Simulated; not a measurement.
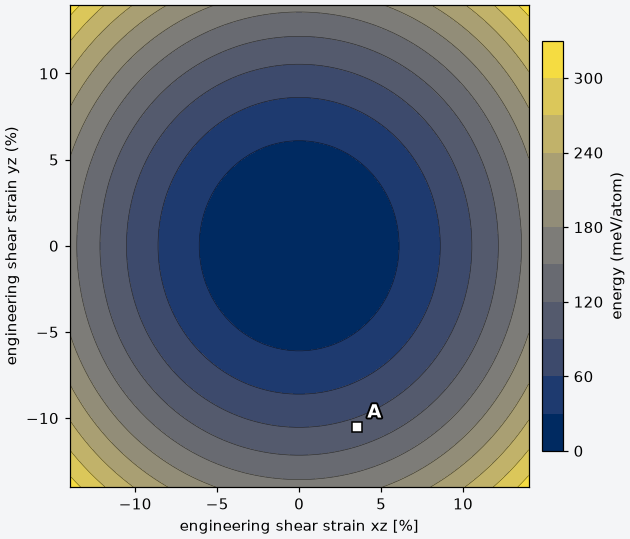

AlN (Fm-3m, No. 225; 2 atoms in the cell). The energy is mapped over two homogeneous strains (x, y and z along the cube axes). First axis: engineering shear strain xz. Second axis: engineering shear strain yz. Nothing is relaxed (symmetry fixes all fractional coordinates). Grid: 9 × 9 points; 15 points were computed and 66 follow by symmetry. Points are written as (first, second). All energies are given in meV/atom relative to the lowest grid point. These are results of an electronic-structure code, DFT PBE, scalar-relativistic, plane waves, PAW, not measurements. Settings: cutoff 520 eV, k-mesh 10×10×10, gaussian smearing 0.05 eV, no spin polarisation.

The picture shows filled contours, the point A. Between grid points the surface is interpolated.

Which way does the force act at A, and how strong is it?

Answer. A, at (3.5 %, −10.5 %), is not a stationary point. The computed force is 5.5 meV/atom for each 1 % towards smaller values of engineering shear strain xz and 17 meV/atom for each 1 % towards larger values of engineering shear strain yz.

PAW datasets: the set soft_1.

Cost: the run behind this (2 atoms in its input) took 1.8 min of wall time on one thread of Arm Neoverse N1. The command was `dft run input.yaml --threads 1 --pin off --max-ram 2048MiB --backend cpu --events-out ev --progress --plain --runs-dir out`. The host was shared, so the time is rough. The program was a development build.
